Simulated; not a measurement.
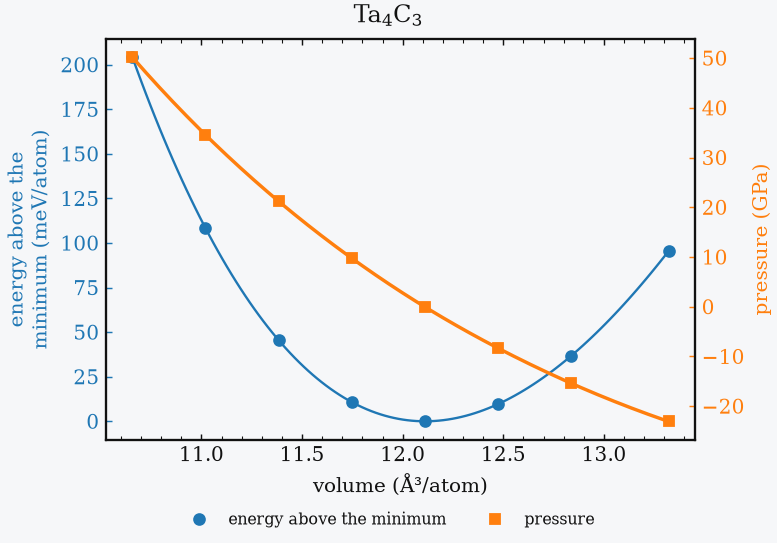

The figure shows the energy above the minimum and pressure against volume for Ta₄C₃, space group R3m (No. 160).

Structure:
```xyz
7
Lattice="1.5516 0.8958 10.1645 -1.5516 0.8958 10.1645 0.0000 -1.7917 10.1645" Properties=species:S:1:pos:R:3 pbc="T T T"
Ta    0.0000    0.0000   11.3854
Ta    0.0000    0.0000   19.0420
Ta    0.0000    0.0000    6.3920
Ta    0.0000    0.0000   24.2240
C     0.0000    0.0000   15.3259
C     0.0000    0.0000   30.3721
C     0.0000    0.0000    2.5779
```

Method: third-order Birch-Murnaghan fit to density functional energies at scaled volumes of the given relaxed cell, shape and atoms relaxed at each volume (as far as symmetry leaves them free); energies count from the fitted minimum; plane waves with PAW datasets, Γ-centred k mesh. Level: PBEsol, no spin polarisation.

wave cutoff 420 eV; k mesh 12×12×12; occupations Gaussian; smearing width 0.1 eV.

How stiff is the solid, and where is its volume at rest?

Answer. A third-order Birch–Murnaghan fit gives V0 = 12.11 Å³/atom, B0 = 299 GPa and B′ = 4.3.

How does the pressure vary with volume?

Answer. It falls from 50.16 GPa at volume 10.657 Å³/atom to −23.09 GPa at 13.321 Å³/atom, and changes sign near 12.11 Å³/atom.

Wall times with 7 atoms in the input, where recorded: PBEsol cell relaxation, 88 s on 2 threads of Intel Xeon Platinum 8581C (Emerald Rapids); PBEsol fixed-volume relaxation (7 runs), 2.2 to 3.6 min each on 2 threads of Arm Neoverse V2. This isn't a like-for-like benchmark. The hosts were shared with other jobs. The program was a development build.
